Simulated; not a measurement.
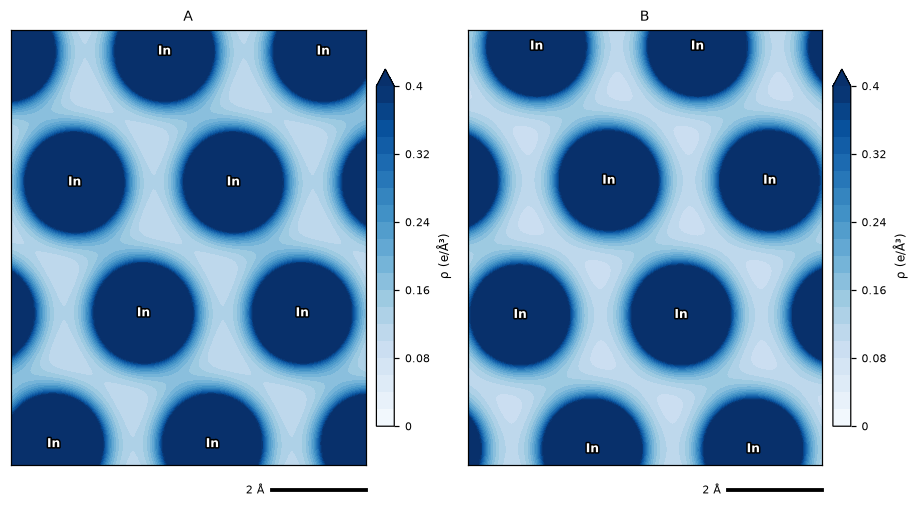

In. The valence electron density of two cells that differ in size and shape, on the (011̄) plane of each (indices in the axes of the calculation cell), at one length scale and on one colour scale: B has 27.0 Å³ an atom and A 25.4.

Space group I4/mmm; computed without spin polarisation.

These are results of DFT PBE, scalar-relativistic, plane waves, PAW, not measurements.

In a PAW calculation such maps are meaningful between the atoms, not at the nuclei.

The larger cell:

```
In
1.0
    -1.62615    1.62615    2.54817
     1.62615   -1.62615    2.54817
     1.62615    1.62615   -2.54817
In
1
Cartesian
  0.0000 0.0000 0.0000
```

The smaller cell: a = 3.387 Å, b = 3.387 Å, c = 3.387 Å, α = 124.48°, β = 124.48°, γ = 82.40°.

Q: What changes from the larger cell to the smaller?

A: From the larger cell to the smaller, the shortest In–In contact goes from 3.25 to 3.15 Å, and the density at its midpoint from 0.15 to 0.17 e/Å³; the pressure goes from 0.8 to 3.5 GPa.

Cost: of two timed runs behind this (PBE single point), the shorter took 15 s of wall time and the longer 16 s, on one thread of Arm Neoverse V1. The hosts were shared, so the times are rough. The program was a development build.
